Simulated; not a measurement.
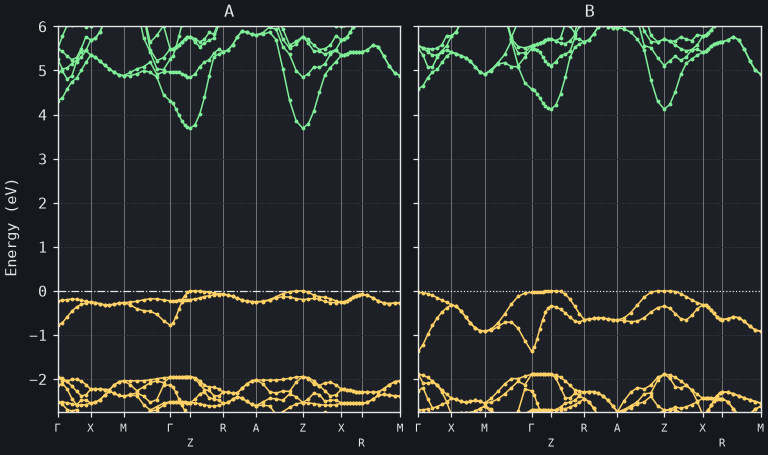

Band structures of two compounds with space group P4/nmm and 6 atoms in the cell that differ in one element, each in its own cell. Zero is the valence-band top, or the Fermi level for a metal. Level of theory: DFT with r2SCAN, PAW plane waves, no spin polarisation.

### Which panel is which compound? They are CaHCl and BaHCl.

A is BaHCl; B is CaHCl. Gaps along the path: CaHCl 4.12 eV (direct), at 17.3 Å³ per atom; BaHCl 3.69 eV (direct), at 23.6 Å³ per atom. Going from Ca to the heavier Ba narrows the gap by 0.43 eV.

CaHCl: the structure was built from a prototype or by substitution, so it need not be a known phase. CaHCl and BaHCl: the atoms aren't at rest in this cell (largest force 0.4 eV/Å), so the relaxed material can differ.

Timing: of two timed runs behind this (inputs of 6 atoms), the shorter took 19 s of wall time and the longer 57 s, on one thread of AMD EPYC 9R05 (Zen 5) or Arm Neoverse V1. The hosts were shared, and the program was a development build.
